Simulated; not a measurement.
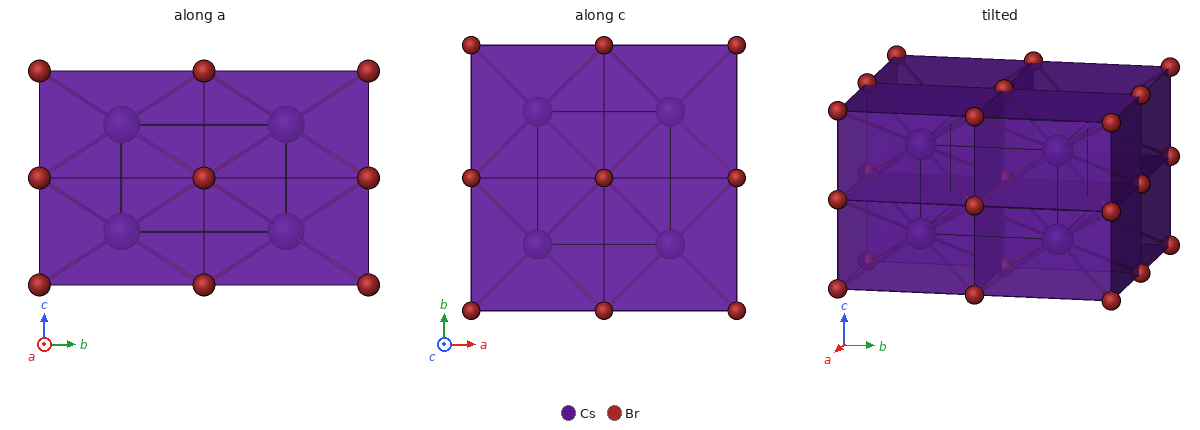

Polyhedral representation of a periodic structure, projected along the a axis, along the c axis and slightly off an axis. Lines trace the edges of the conventional unit cell. Some atoms of the next cells are drawn as well.

What is this?

The formula is CsBr. The symmetry is that of P4/mmm (No. 123), on a primitive tetragonal lattice. Counting shared atoms by their share gives 1 Cs, 1 Br, or 2 atoms. The Br atoms are each bonded to eight Cs. The bonds build a three-dimensional framework.

The initial geometry was a structure as deposited in the Crystallography Open Database. The cell was then strained or its atoms displaced on purpose. It went into a calculation with the program.

Run time: a run of the PBE single point behind this (2 atoms in its input) took 3.1 s (wall time) on one thread of Arm Neoverse V1, with a peak memory of 0.33 GiB. The host was shared, and the program was a development build.
